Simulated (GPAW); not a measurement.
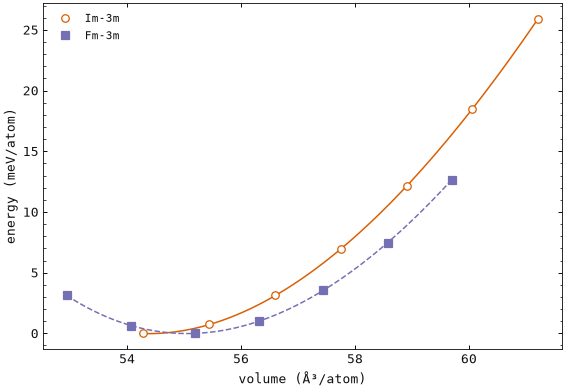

The picture above shows the energy against volume, with one curve for each structure, for Sr. Each energy curve has its own zero, so the curves don't rank the structures.

Calculation (GPAW 26.7.0): PAW DFT in plane waves, on a grid or in atomic orbitals, no spin polarisation; energies at scaled volumes of the given cell, shape and fractions fixed, counted from the fit's minimum, third-order Birch-Murnaghan fit. Level: PBE.

k mesh 8×8×8; occupations Fermi–Dirac; smearing width 0.05 eV; potentials GPAW PAW data sets (gpaw data 1.2.1); wave cutoff 600 eV.

Question: Order the curves by fitted equilibrium volume, smallest first.

Answer: Im-3m 54.375, Fm-3m 55.053 Å³/atom.

Caveats: the fit and the printed pressures may not fully agree, or the minimum may lie near the end of the range (Im-3m).

Time and hardware: of two timed runs behind this (PBE equation of state), the shorter needed 72 s of wall time and the longer 77 s, on one thread of AMD EPYC 7R43 (Zen 3) or Arm Neoverse V1. The hosts were shared, so the times are rough.
